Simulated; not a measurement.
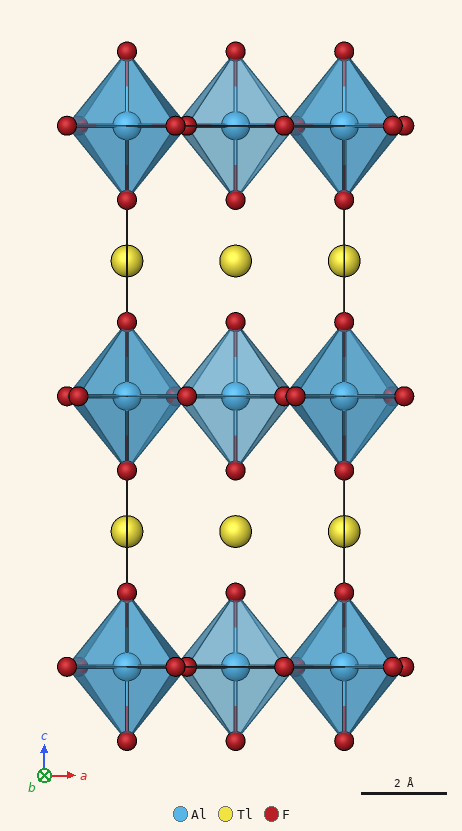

The image is a polyhedral drawing of a crystal, viewed along the b axis. The outline marks the conventional unit cell. A few atoms beyond the faces are included.

Lattice: a = 5.142 Å, b = 5.142 Å, c = 12.807 Å, α = 90.00°, β = 90.00°, γ = 90.00°.

Pairs joined by sticks: Al–F up to 2.26 Å (cut-off distances).

The composition is AlTlF4.

Question: What are the crystal system and the lattice centring?

Answer: Body-centred tetragonal.

Question: How many neighbours does Al have, and of what kind?

Answer: Six F in an octahedral arrangement at about 1.8 Å.

Question: Describe the connectivity.

Answer: The bonds build AlF4 layers parallel to (001); Tl atoms get no bond from the drawing's distance rule.

Question: Describe the polyhedral units and how they are joined.

Answer: The polyhedra are AlF6 octahedra; they share corners.

The structure comes from a structure as deposited in the Crystallography Open Database. Earlier steps of the study, as a rule a relaxation of our own, may have changed the cell and positions, so they can lie some per cent off the listed ones. The program was used for an electronic-structure calculation on it.

At this level of theory the run's own cell isn't at rest (compressed, at 4 GPa and force components up to 0.7 eV/Å), so its distances can differ from those at equilibrium, the more so the softer the solid.

Cost: the PBE single point behind this (12 atoms in its input) took 14 s of wall time on one thread of Arm Neoverse V2, with a peak memory of 0.48 GiB. The command was `dft run input.yaml --threads 1 --pin off --max-ram 2560MiB --backend cpu --events-out ev --progress --plain --runs-dir out`. The host was shared, and the program was a development build.
